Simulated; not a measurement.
Given this structure:

```
CELL_PARAMETERS angstrom
3.37091 0.00000 0.00000
0.00000 3.81357 0.00000
0.00000 0.00000 9.35986
ATOMIC_POSITIONS crystal
V 0.00000 0.50000 0.09971
V 0.50000 0.00000 0.90029
Cl 0.50000 0.50000 0.28317
Cl 0.00000 0.00000 0.71683
O 0.50000 0.50000 0.96333
O 0.00000 0.00000 0.03667
```

**Say what kind of structure these coordinates give.**

Chemical formula VClO. It is primitive orthorhombic, space group Pmmn (No. 59). Atoms per cell: 6 (2 V, 2 Cl, 2 O). Each V atom is coordinated by four O and two Cl (2.00 to 2.11 Å to O, 2.41 Å to Cl). Each Cl has two V in a bent arrangement at 2.41 Å. The O atoms are each bonded to four V at 2.00 to 2.11 Å. Some metal-metal contacts may not be counted. The contacts within bonding distance build VClO layers parallel to (001).

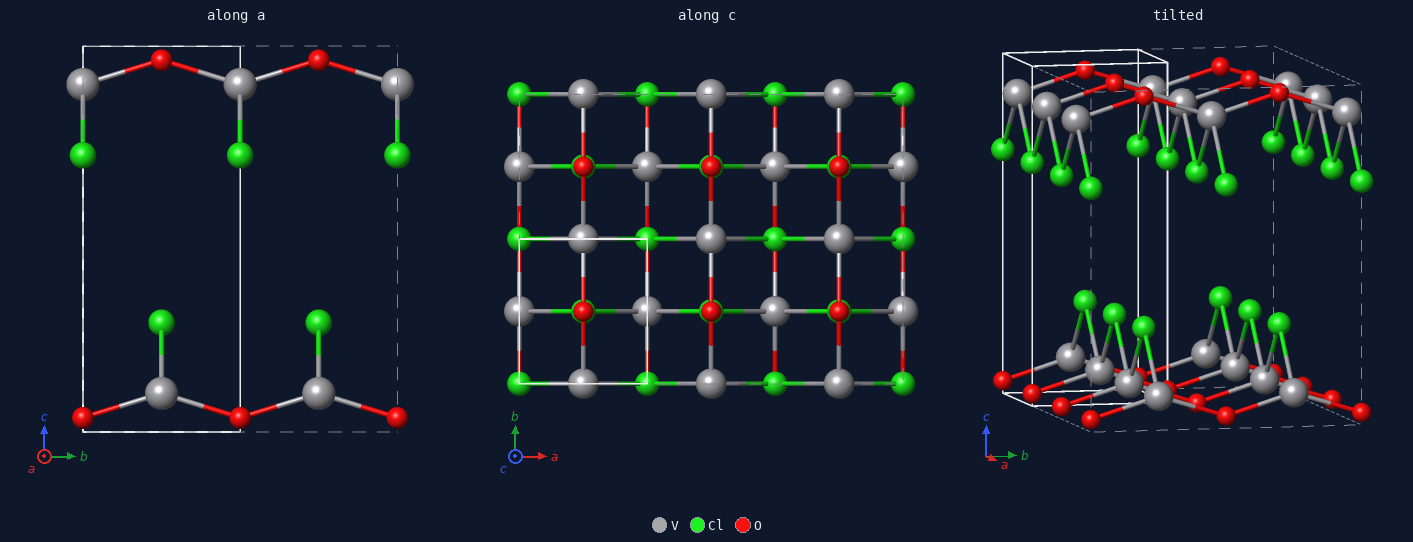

Ball-and-stick drawing of the structure, looking along the a axis, along the c axis and slightly off an axis. One conventional unit cell is drawn solid; the view covers 3×2×1 cells. Colours: vanadium grey, chlorine green, oxygen red.

The model was built from a structure based on an entry of the Crystallography Open Database. It was relaxed at fixed volume with DFT PBE+U, scalar-relativistic, plane waves, PAW.

Time and hardware: the PBE+U fixed-volume relaxation behind this (6 atoms in its input) needed 55 s of wall time on 4 threads of Arm Neoverse N1, with a peak memory of 0.65 GiB. Launch command: `dft run input.yaml --threads 4 --pin off --max-ram 7168MiB --backend cpu --events-out ev --progress --plain --runs-dir out`. The host was shared, and the program was a development build.
